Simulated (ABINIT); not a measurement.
# NbP (I4_1md) in ABINIT: band structure with PBEsol

Aim: the band structure of NbP with PBEsol.

Everything below comes from runs of ABINIT 10.8.3 (patched build). Logs are shortened: lines on timing, memory, paths and dates and some standing lists are left out, and cuts for length are marked. The log counts tension as positive stress, the text compression.

## 1. The structure

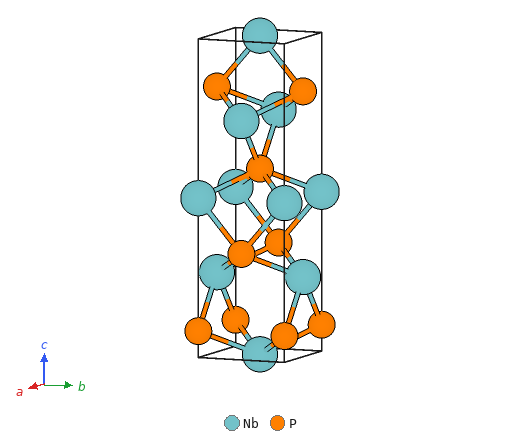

The structure, seen slightly off an axis (niobium teal, phosphorus orange).

The cell is a database's computed one.

## 2. Band structure, PBEsol

run.abi

```
# Datasets: ground state, then fixed potential
ndtset 2

# Pseudopotentials
pp_dirpath "./"
pseudos "Nb.GGA_PBE-JTH.xml, P.GGA_PBE-JTH.xml"

# Structure
acell 6.209635874 6.209635874 6.209635874 Angstrom
rprim
    -0.2697297053     0.2697297053     0.9243872414
     0.2697297053    -0.2697297053     0.9243872414
     0.2697297053     0.2697297053    -0.9243872414
ntypat 2
znucl 41 15
natom 4
typat 1 1 2 2
xred
     0.2498808000     0.7498808000     0.5000000000
     0.4998808000     0.4998808000     0.0000000000
     0.8327477700     0.3327477700     0.5000000000
     0.0827477700     0.0827477700     0.0000000000

# Plane-wave basis
ecut 20.0
pawecutdg 40.0
pawxcdev 0

# Exchange and correlation
ixc -116133

# Bands and occupations
occopt 3
tsmear 0.05 eV

# SCF cycle
nstep 100

# Output
iomode 3
prtwf 0
prteig 0
prtebands 0
enunit 1
prtden1 1

# Dataset 1
kptopt1 1
ngkpt1 11 11 11
nshiftk1 1
shiftk1 0.0 0.0 0.0
nband1 22
tolvrs1 1.0e-9

# Dataset 2: bands along G-X-Y-S-G-Z-S1-N-P-Y1-Z
iscf2 -2
getden2 1
nband2 28
nbdbuf2 4
tolwfr2 1.0e-11
kptopt2 -10
ndivsm2 8
prteig2 1
kptbounds2
     0.0000000000     0.0000000000     0.0000000000
    -0.5000000000     0.5000000000     0.0000000000
    -0.5000000000     0.5000000000    -0.0425715708
    -0.2712857854     0.2712857854    -0.2712857854
     0.0000000000     0.0000000000     0.0000000000
     0.5000000000     0.5000000000    -0.5000000000
     0.2712857854     0.7287142146    -0.7287142146
     0.0000000000     0.5000000000    -0.5000000000
    -0.2500000000     0.7500000000    -0.2500000000
     0.0425715708     0.9574284292    -0.5000000000
     0.5000000000     0.5000000000    -0.5000000000
```

Potentials or basis: JTH PAW PBE v2.0.

Started as:

```
$ abinit run.abi > log 2>&1
```

run.abo:

```text
.Version 10.8.3 of ABINIT
 DATASET    1 : space group I4_1 m d (#109); Bravais tI (body-center tetrag.)
================================================================================
 Values of the parameters that define the memory need for DATASET  1.
     intxc =       0    ionmov =       0      iscf =      17    lmnmax =      18
     lnmax =       6     mgfft =      48  mpssoang =       3    mqgrid =    3001
     natom =       4  nloc_mem =       2    nspden =       1   nspinor =       1
    nsppol =       1      nsym =       8    n1xccc =       1    ntypat =       2
    occopt =       3   xclevel =       2
       mpw =        1881          nfft =      110592          nkpt =         126
 PAW method is used; the additional fine FFT grid is defined by:
   mgfftf=        72    nfftf =    373248
================================================================================
================================================================================

 DATASET    2 : space group I4_1 m d (#109); Bravais tI (body-center tetrag.)
================================================================================
 Values of the parameters that define the memory need for DATASET  2.
     intxc =       0    ionmov =       0      iscf =      -2    lmnmax =      18
     lnmax =       6     mgfft =      48  mpssoang =       3    mqgrid =    3001
     natom =       4  nloc_mem =       2    nspden =       1   nspinor =       1
    nsppol =       1      nsym =       8    n1xccc =       1    ntypat =       2
    occopt =       3   xclevel =       2
       mpw =        1882          nfft =      110592          nkpt =         529
 PAW method is used; the additional fine FFT grid is defined by:
   mgfftf=        72    nfftf =    373248
================================================================================
================================================================================

--------------------------------------------------------------------------------
------------- Echo of variables that govern the present computation ------------
--------------------------------------------------------------------------------
 -outvars: echo values of preprocessed input variables --------
            acell      1.1734511143E+01  1.1734511143E+01  1.1734511143E+01 Bohr
              amu      9.29063800E+01  3.09737620E+01
             ecut      2.00000000E+01 Hartree
           enunit           1
           getden1          0
           getden2          1
             iscf1         17
             iscf2         -2
                       outvar_i_n : Printing only first  50 k-points.
              ixc     -116133
           jdtset        1    2
                       outvar_i_n : Printing only first  50 k-points.
           kptopt1          1
           kptopt2        -10
         kptrlatt       11    0    0      0   11    0      0    0   11
          kptrlen1     6.96332171E+01
          kptrlen2     3.00000000E+01
            natom           4
            nband1         22
            nband2         28
           nbdbuf1          0
           nbdbuf2          4
           ndtset           2
           ndivsm1          0
           ndivsm2          8
            ngfft          48      48      48
          ngfftdg          72      72      72
             nkpt1        126
             nkpt2        529
            nstep         100
             nsym           8
           ntypat           2
                       prtocc : prtvol=0, do not print more k-points.
           occopt           3
        pawecutdg      4.00000000E+01 Hartree
         pawxcdev           0
        prtebands           0
           prteig1          0
           prteig2          1
            prtwf           0
            rprim     -2.6972970530E-01  2.6972970530E-01  9.2438724140E-01
                       2.6972970530E-01 -2.6972970530E-01  9.2438724140E-01
                       2.6972970530E-01  2.6972970530E-01 -9.2438724140E-01
           shiftk1     0.00000000E+00  0.00000000E+00  0.00000000E+00
           shiftk2     5.00000000E-01  5.00000000E-01  5.00000000E-01
          spgroup         109
           tolvrs1     1.00000000E-09
           tolvrs2     0.00000000E+00
           tolwfr1     0.00000000E+00
           tolwfr2     1.00000000E-11
           tsmear      1.83746611E-03 Hartree
            typat      1  1  2  2
[... 227 lines left out ...]
- sigma(1 1)=  6.48237697E+00  sigma(3 2)=  0.00000000E+00
- sigma(2 2)=  6.48237697E+00  sigma(3 1)=  0.00000000E+00
- sigma(3 3)=  6.72492056E+00  sigma(2 1)=  0.00000000E+00

================================================================================
== DATASET  2 ==================================================================

--- !DatasetInfo
iteration_state: {dtset: 2, }
dimensions: {natom: 4, nkpt: 529, mband: 28, nsppol: 1, nspinor: 1, nspden: 1, mpw: 1882, }
cutoff_energies: {ecut:  20.0, pawecutdg:  40.0, }
electrons: {nelect:   3.60000000E+01, charge:   0.00000000E+00, occopt:   3.00000000E+00, tsmear:   1.83746611E-03, }
meta: {optdriver: 0, ionmov: 0, optcell: 0, iscf: -2, paral_kgb: 0, }
...

 mkfilename : getden/=0, take file _DEN from output of DATASET   1.

 Real(R)+Recip(G) space primitive vectors, cartesian coordinates (Bohr,Bohr^-1):
 R(1)= -3.1651462  3.1651462 10.8472324  G(1)=  0.0000000  0.1579706  0.0460947
 R(2)=  3.1651462 -3.1651462 10.8472324  G(2)=  0.1579706  0.0000000  0.0460947
 R(3)=  3.1651462  3.1651462-10.8472324  G(3)=  0.1579706  0.1579706  0.0000000
 Unit cell volume ucvol=  4.3467683E+02 bohr^3
 Angles (23,13,12)=  1.48703633E+02  1.48703633E+02  4.48477262E+01 degrees

 Coarse grid specifications (used for wave-functions):

 getcut: wavevector=  0.0000  0.0000  0.0000  ngfft=  48  48  48
         ecut(hartree)=     20.000   => boxcut(ratio)=   2.03490

 Fine grid specifications (used for densities):

 getcut: wavevector=  0.0000  0.0000  0.0000  ngfft=  72  72  72
         ecut(hartree)=     40.000   => boxcut(ratio)=   2.15550
--------------------------------------------------------------------------------

================================================================================
 Non-SCF case, kpt    1 (  0.00000  0.00000  0.00000), residuals and eigenvalues=
  7.44E-12  1.55E-12  9.87E-12  3.67E-12  2.56E-12  3.14E-12  6.69E-12  4.18E-12
  5.02E-12  2.65E-12  1.90E-12  5.94E-12  4.28E-12  4.45E-12  9.72E-12  4.49E-12
  1.98E-12  2.24E-12  5.50E-12  9.82E-12  8.52E-12  3.10E-12  7.51E-12  7.53E-12
  9.38E-12  2.91E-12  3.47E-10  3.92E-09
 -1.5542E+00 -1.5528E+00 -6.8304E-01 -6.7568E-01 -6.7568E-01 -6.7033E-01
 -6.7033E-01 -6.6890E-01 -5.4579E-03  8.3362E-02  2.3438E-01  3.5011E-01
  3.7963E-01  3.7963E-01  3.8244E-01  3.9790E-01  4.1185E-01  4.1185E-01
  4.9204E-01  5.2018E-01  5.5846E-01  5.7699E-01  5.7699E-01  5.8633E-01
  6.1100E-01  6.1100E-01  6.7726E-01  6.8881E-01
 Non-SCF case, kpt    2 ( -0.00532  0.00532  0.00000), residuals and eigenvalues=
[... 5265 lines left out ...]
 -6.7003E-01 -6.7003E-01  3.0687E-02  3.0687E-02  3.1334E-01  3.1334E-01
  3.6160E-01  3.6160E-01  3.6366E-01  3.6366E-01  4.4260E-01  4.4260E-01
  5.0523E-01  5.0523E-01  5.4575E-01  5.4575E-01  5.9217E-01  5.9217E-01
  6.3344E-01  6.3344E-01  7.1017E-01  7.1018E-01
 Non-SCF case, kpt  529 (  0.50000  0.50000 -0.50000), residuals and eigenvalues=
  1.70E-12  7.79E-12  2.36E-12  4.81E-12  3.88E-12  3.98E-12  3.25E-12  6.70E-12
  2.43E-12  3.80E-12  1.84E-12  9.79E-12  2.26E-12  9.76E-12  2.29E-12  4.97E-12
  1.71E-12  3.78E-12  2.30E-12  5.90E-12  2.40E-12  8.16E-12  6.53E-12  4.03E-12
  3.16E-11  1.17E-10  9.19E-08  3.74E-06
 -1.5535E+00 -1.5535E+00 -6.7609E-01 -6.7609E-01 -6.7597E-01 -6.7597E-01
 -6.7002E-01 -6.7002E-01  3.0665E-02  3.0665E-02  3.1334E-01  3.1334E-01
  3.6239E-01  3.6239E-01  3.6288E-01  3.6288E-01  4.4266E-01  4.4266E-01
  5.0520E-01  5.0520E-01  5.4578E-01  5.4578E-01  5.9216E-01  5.9216E-01
  6.3345E-01  6.3345E-01  7.1009E-01  7.1009E-01

--- !ResultsGS
iteration_state: {dtset: 2, }
comment   : Summary of ground state results
lattice_vectors:
- [ -3.1651462,   3.1651462,  10.8472324, ]
- [  3.1651462,  -3.1651462,  10.8472324, ]
- [  3.1651462,   3.1651462, -10.8472324, ]
lattice_lengths: [  11.73451,   11.73451,   11.73451, ]
lattice_angles: [148.704, 148.704,  44.848, ] # degrees, (23, 13, 12)
lattice_volume:   4.3467683E+02
convergence: {deltae:  0.000E+00, res2:  0.000E+00, residm:  9.999E-12, diffor:  0.000E+00, }
etotal    :  -1.28528016E+02
entropy   :   0.00000000E+00
fermie    :   4.61306619E-01
cartesian_stress_tensor: null
pressure_GPa: null
xred      :
- [  2.4988E-01,   7.4988E-01,   5.0000E-01, Nb]
- [  4.9988E-01,   4.9988E-01,   1.7248E-18, Nb]
- [  8.3275E-01,   3.3275E-01,   5.0000E-01,  P]
- [  8.2748E-02,   8.2748E-02,   2.8552E-19,  P]
cartesian_forces: null
force_length_stats: {min: null, max: null, mean: null, }
...

 Integrated electronic density in atomic spheres:
 ------------------------------------------------
 Atom  Sphere_radius  Integrated_density
    1        2.22094         10.14283328
    2        2.22094         10.14283328
    3        1.60765          1.58961765
    4        1.60765          1.58961765

================================================================================

 ----iterations are completed or convergence reached----

 Mean square residual over all n,k,spin=   49.026E-13; max=  99.990E-13
 reduced coordinates (array xred) for    4 atoms
       0.249880800000      0.749880800000      0.500000000000
       0.499880800000      0.499880800000      0.000000000000
       0.832747770000      0.332747770000      0.500000000000
       0.082747770000      0.082747770000      0.000000000000

 cartesian coordinates (angstrom) at end:
    1      1.67492325431433    -0.00000000000000     2.86868564604359
    2      0.00000000000000    -0.00000000000000     5.73873973387626
    3     -0.00000000000000     1.67492325431433     3.82001639002282
    4      0.00000000000000    -0.00000000000000     0.94996230219015
 length scales= 11.734511143472 11.734511143472 11.734511143472 bohr
              =  6.209635874000  6.209635874000  6.209635874000 angstroms
 Eigenvalues (   eV  ) for nkpt= 529  k points:
 kpt#   1, nband= 28, wtk=  1.00000, kpt=  0.0000  0.0000  0.0000 (reduced coord)
 -42.29215  -42.25490  -18.58656  -18.38611  -18.38611  -18.24059  -18.24059  -18.20169
  -0.14852    2.26841    6.37785    9.52690   10.33014   10.33014   10.40684   10.82735
  11.20695   11.20695   13.38905   14.15488   15.19641   15.70073   15.70073   15.95483
  16.62619   16.62619   18.42914   18.74353
 kpt#   2, nband= 28, wtk=  1.00000, kpt= -0.0053  0.0053  0.0000 (reduced coord)
 -42.29214  -42.25489  -18.58652  -18.38619  -18.38617  -18.24068  -18.24065  -18.20167
  -0.14774    2.26867    6.37823    9.52556   10.32895   10.33058   10.40724   10.82602
  11.20645   11.20775   13.38770   14.15296   15.19594   15.69682   15.70262   15.95779
  16.62537   16.62858   18.43150   18.74812
 kpt#   3, nband= 28, wtk=  1.00000, kpt= -0.0106  0.0106  0.0000 (reduced coord)
 -42.29210  -42.25487  -18.58639  -18.38643  -18.38634  -18.24096  -18.24083  -18.20161
  -0.14540    2.26948    6.37939    9.52156   10.32553   10.33186   10.40827   10.82205
  11.20498   11.21015   13.38380   14.14719   15.19462   15.68565   15.70826   15.96617
  16.62299   16.63572   18.43856   18.76186
 kpt#   4, nband= 28, wtk=  1.00000, kpt= -0.0160  0.0160  0.0000 (reduced coord)
 -42.29204  -42.25483  -18.58619  -18.38684  -18.38665  -18.24141  -18.24113  -18.20151
[... 53 lines left out ...]
 kpt#  15, nband= 28, wtk=  1.00000, kpt= -0.0745  0.0745  0.0000 (reduced coord)
 -42.28977  -42.25356  -18.57882  -18.40163  -18.39768  -18.25683  -18.25205  -18.19934
   0.00180    2.31761    6.45799    9.29676   10.20656   10.27150   10.31263   10.67191
  11.22802   11.35560   13.15399   13.80522   15.20795   15.34614   15.96922   16.20369
  16.54465   17.00111   18.86607   19.51021
 kpt#  16, nband= 28, wtk=  1.00000, kpt= -0.0798  0.0798  0.0000 (reduced coord)
 -42.28942  -42.25337  -18.57772  -18.40385  -18.39933  -18.25902  -18.25370  -18.19917
   0.02362    2.32433    6.47059    9.26618   10.19292   10.23616   10.29263   10.66889
  11.24379   11.37521   13.12523   13.75845   15.21760   15.31449   15.99943   16.22691
  16.54045   17.04631   18.92691   19.60757
 kpt#  17, nband= 28, wtk=  1.00000, kpt= -0.0851  0.0851  0.0000 (reduced coord)
 -42.28905  -42.25317  -18.57656  -18.40620  -18.40107  -18.26132  -18.25545  -18.19901
   0.04682    2.33137    6.48424    9.23409   10.17790   10.19764   10.26829   10.66956
  11.26217   11.39548   13.09636   13.70986   15.22878   15.28295   16.03016   16.25044
  16.53720   17.09269   18.99097   19.70853
 kpt#  18,
```

Run time: 19 min. Hardware: 1 thread of Arm Neoverse V2, shared host; peak memory 0.65 GiB.

Results:

```yaml
Free_energy: -3497.4255 eV
Pressure: -6.6 GPa
Largest_force: 0.018 eV/Å
Band_gap_on_the_k_mesh: none (metal or under the smearing width)
Valence_electrons_inside_the_program's_atomic_spheres: Nb 10.14; P 1.59
```

Forces on the atoms (eV/Å):
```
Nb   0.000  0.000  0.018
Nb   0.000  0.000  0.018
P    0.000  0.000 -0.018
P    0.000  0.000 -0.018
```

Stress tensor (GPa, compression positive):
```
-6.48  0.00  0.00
 0.00 -6.48  0.00
 0.00  0.00 -6.72
```

Levels at the corners of the path, in eV from the Fermi level:
```csv
point,band 15,band 16,band 17,band 18,band 19,band 20,band 21,band 22
Γ,-2.15,-1.73,-1.35,-1.35,0.84,1.60,2.64,3.15
X,-2.84,-2.84,-0.44,-0.44,2.96,2.96,3.06,3.06
Y,-2.81,-2.81,-0.48,-0.48,2.75,2.75,3.13,3.13
S,-2.28,-2.19,-1.47,-0.15,0.13,1.63,2.38,2.67
Γ,-2.15,-1.73,-1.35,-1.35,0.84,1.60,2.64,3.15
Z,-2.68,-2.68,-0.51,-0.51,1.19,1.19,2.30,2.30
S1,-2.28,-2.19,-1.47,-0.15,0.13,1.63,2.38,2.67
N,-2.30,-1.87,-1.52,-0.12,0.07,1.31,2.43,2.63
P,-2.88,-2.88,-0.42,-0.42,2.97,2.97,3.04,3.04
Y1,-2.81,-2.81,-0.48,-0.48,2.75,2.75,3.13,3.13
Z,-2.68,-2.68,-0.51,-0.51,1.19,1.19,2.30,2.30
```

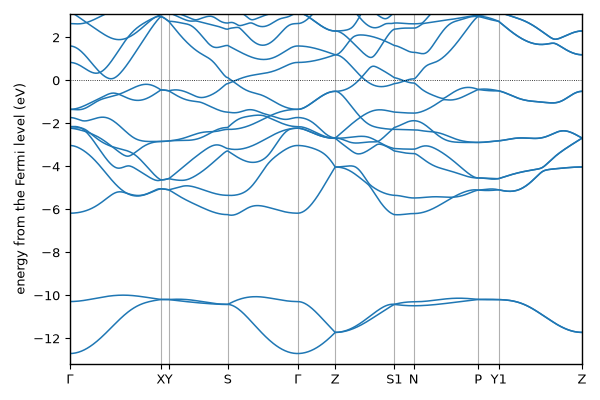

Bands along the path. Deeper bands lie below the picture.

Caveat: the PAW data sets were made with another functional, which shifts forces and pressure a little.
